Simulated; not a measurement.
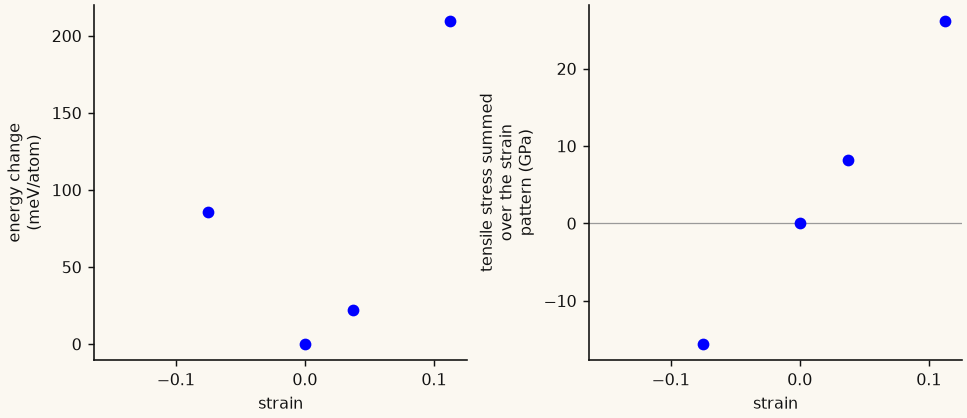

Plotted: energy change and tensile stress summed over the strain pattern against strain for InGaP₂, space group R3m (No. 160).

Starting cell:
```xyz
4
Lattice="2.0274 1.1705 6.6343 -2.0274 1.1705 6.6343 0.0000 -2.3410 6.6343" Properties=species:S:1:pos:R:3 pbc="T T T"
In    0.0000    0.0000    9.9564
Ga    0.0000    0.0000    0.0044
P     0.0000    0.0000    2.3799
P     0.0000    0.0000   12.5381
```

Calculation: homogeneous strain of a crystal along one Voigt pattern with engineering shear, fractional coordinates fixed, by plane-wave density functional theory with PAW datasets, free energies less that of the undisturbed cell; scalar-relativistic. Level: PBEsol, no spin polarisation.

```json
{"setting": "wave cutoff", "value": "420 eV"}
{"setting": "k mesh", "value": "12×12×12"}
{"setting": "occupations", "value": "Gaussian"}
{"setting": "smearing width", "value": "0.05 eV"}
{"setting": "k shift", "value": "(0, 0, 0) (mesh steps)"}
{"setting": "start", "value": "as given"}
{"setting": "strain pattern", "value": "(1, -1, 0, 0, 0, 0) (xx yy zz yz xz xy with engineering shear)"}
```

The point at strain −0.1500 is left out of the plot. What does the calculation give there?

| strain | energy change (meV/atom) | tensile stress summed over the strain pattern (GPa) |
| --- | --- | --- |
| −0.1500 | 340 | −27.2 |

Limits of the calculation: gap closes along the scan on a mesh chosen for the insulator; reference crystal is not relaxed.

Run times: 5 of the runs behind this (PBEsol single point; inputs of 4 atoms) took 10 s to 2.6 min of wall time each (median 1.9 min), on 1 to 2 threads of Arm Neoverse V1 or Intel Xeon 6975P-C (Granite Rapids). Launch command of the longest: `dft run input.yaml --threads 1 --pin off --max-ram 2560MiB --backend cpu --events-out ev --progress --plain --runs-dir out`. The hosts were shared, so the times are rough. The program was a development build.
